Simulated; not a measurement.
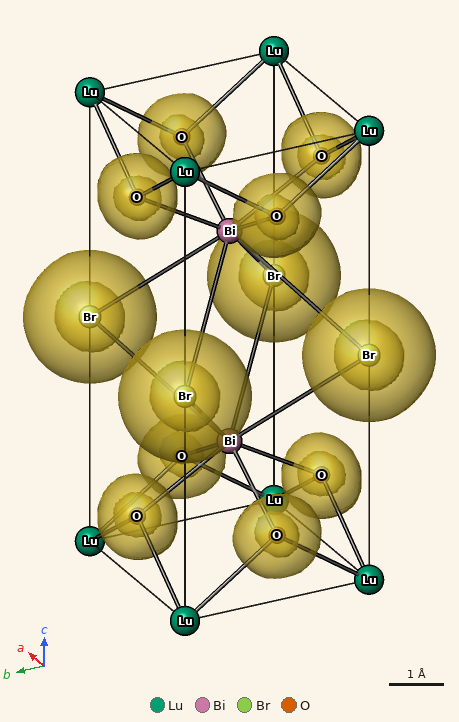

*LuBi₂BrO₄. Isosurface of the electron localisation function at 0.75 (yellow), seen at an oblique angle. Only the valence region is drawn (cores and ρ < 0.01 e/Å³ removed). Sticks mark near contacts.*

Space group P4/mmm.

The calculation used DFT PBE, scalar-relativistic, plane waves, PAW.

In a PAW calculation such maps are meaningful between the atoms, not at the nuclei.

```
Lu Bi Br O
1.0
     3.88695    0.00000    0.00000
     0.00000    3.88695    0.00000
     0.00000    0.00000    9.34232
Lu Bi Br O
1 2 1 4
Direct
  0.00000 0.00000 0.00000
  0.50000 0.50000 0.73409
  0.50000 0.50000 0.26591
  0.00000 0.00000 0.50000
  0.50000 0.00000 0.85514
  0.00000 0.50000 0.85514
  0.50000 0.00000 0.14486
  0.00000 0.50000 0.14486
```

### Where are the electrons localised?

The surface consists of one region wrapped around Br (its valence shell) and four regions wrapped around O (the valence shell of each), counted in one cell of 8 atoms. Regions shared between cells count once.

Values along the shortest contacts:
Bi–O (2.25 Å): the ELF peaks at about 0.80 in the valence shell of O, 0.6 Å from its nucleus, and drops to about 0.25 between the two atoms: no shared electron pair shows on this line. Lu–O (2.37 Å): the ELF peaks at about 0.85 in the valence shell of O, 0.6 Å from its nucleus, and drops to about 0.10 between the two atoms; no localised pair shows between them.

### Metal or insulator at this level of theory?

It is gapped, with a Kohn–Sham gap of 1.4 eV on the k-point mesh (the band edges may lie off the mesh, which would make the gap smaller).

Cost: the PBE cell relaxation behind this (8 atoms in its input) needed 28 s (wall time) on 8 threads of Arm Neoverse V1, with a peak memory of 0.79 GiB. Launch command: `dft run input.yaml --threads 8 --pin off --max-ram 14336MiB --backend cpu --events-out ev --progress --plain --runs-dir out`. The host was shared with other jobs. The program was a development build.
